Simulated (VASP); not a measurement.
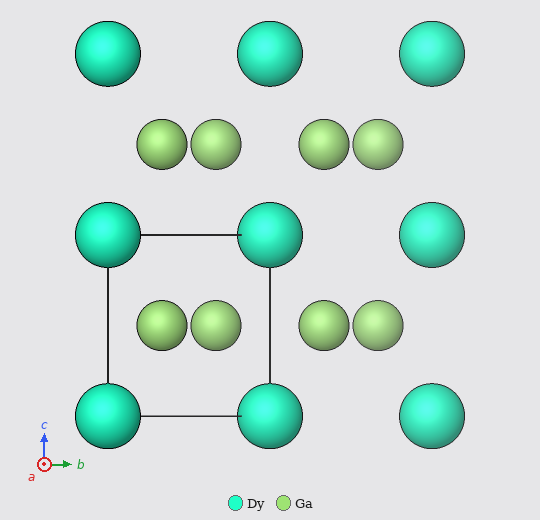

The picture looks along a close-packed row of the hexagonal mesh; c points upwards. Every atom sits on one of the three columns of the mesh; call them A, B, C in the order in which they first turn up. The sequence starts with the first layer at or above the cell's origin.

The compound is DyGa₂ (space group P6/mmm, No. 191), taken as an entry of the Crystallography Open Database, as set up for an electronic-structure calculation.

Read off the stacking sequence over one period.

Dy(A) – Ga(B)+Ga(C) (two layers in 4.07 Å).

Cost: the PBE single point behind this (3 atoms in its input) took 4.3 min of wall time on one MPI rank of Intel Xeon 6975P-C (Granite Rapids). The host was shared with other jobs, which can slow a run.
